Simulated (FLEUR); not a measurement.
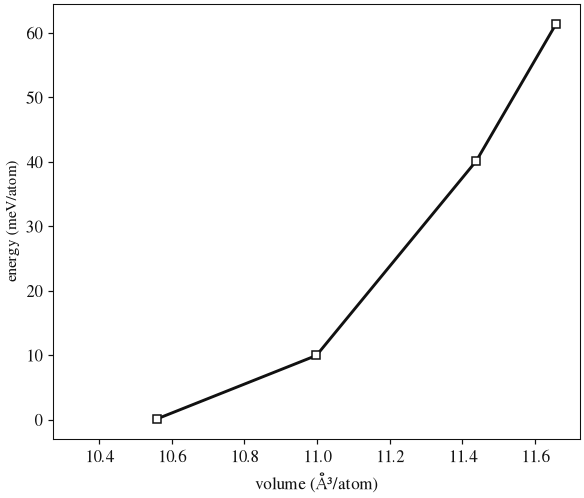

Plotted: energy against volume for AlNi₃, space group Fm-3m (No. 225).

Cell as given: a = 3.962 Å, b = 3.962 Å, c = 3.962 Å, α = 60.00°, β = 60.00°, γ = 60.00°; 4 atoms.

Method: all-electron LAPW DFT, collinear spins; energies at scaled volumes of the given cell, shape and fractions fixed, counted from the fit's minimum, third-order Birch-Murnaghan fit (FLEUR MaX-R8.1 (later development tree)). Level: LDA, collinear spin.

```
         setting                          value
          k mesh                          8×8×8
     occupations                    Fermi–Dirac
  smearing width                        0.05 eV
      potentials                   all electron
program settings  basis FLAPW, kmax 5.08 1/bohr
```

The point at volume 10.34 Å³/atom is left out of the plot. What does the calculation give there?

```
volume (Å³/atom)  energy (meV/atom)
           10.34               4.34
```
